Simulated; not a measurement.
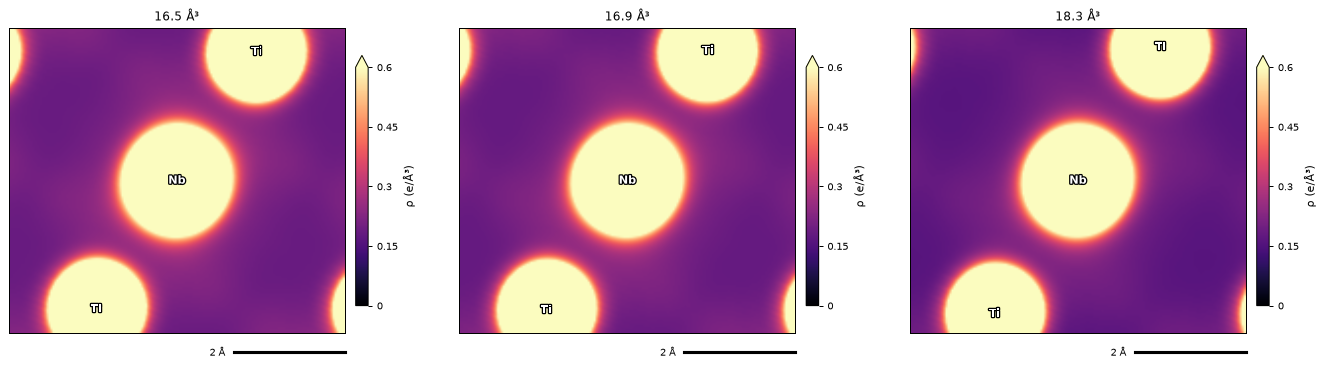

Ti3Nb. The valence electron density of cells scaled evenly to different volumes (given per atom above each panel), on the (11̄0) plane of each (indices in the axes of the cell below), at one length scale and on one colour scale.

A structure from a database of computed crystals, not necessarily the ambient phase.

These are results of Kohn-Sham DFT of a periodic cell, r2SCAN, built-in PAW, not measurements.

The largest cell:

```xyz
4
Lattice="-2.0036 2.0036 4.5506 2.0036 -2.0036 4.5506 2.0036 2.0036 -4.5506" Properties=species:S:1:pos:R:3 pbc="T T T"
Nb    0.0000    0.0000    0.0000
Ti    0.0000    0.0000    4.5506
Ti    2.0036    0.0000    2.2753
Ti    0.0000    2.0036    2.2753
```

| volume (Å³/atom) | Ti–Nb contact in the plane (Å) | ρ at its midpoint (e/Å³) | pressure (GPa) | 
| --- | --- | --- | --- |
| 16.51 | 2.740 | 0.273 | 7.7 | 
| 16.86 | 2.759 | 0.266 | 4.6 | 
| 17.57 | 2.797 | ? | ? | 
| 18.27 | 2.834 | 0.240 | −5.3 | 

Question: What values belong in the row with question marks?

Answer: Over the known rows ln ρ falls by 1.37 per Å of Ti–Nb distance (a least-squares line), which gives 0.252 e/Å³ at 2.797 Å; the calculation gives 0.253 e/Å³. For the pressure, a straight line in volume between the neighbouring rows gives −0.4 GPa; the calculation gives −0.8, lower because pressure rises ever faster on compression.

Cost: 4 timed runs behind this (r2SCAN single point; inputs of 4 atoms) took 16 to 17 s of wall time each, on 2 threads of Arm Neoverse V2. Launch command: `dft run input.yaml --threads 2 --pin off --max-ram 5632MiB --backend cpu --events-out ev --progress --plain --runs-dir out`. The hosts were shared, and the program was a development build.
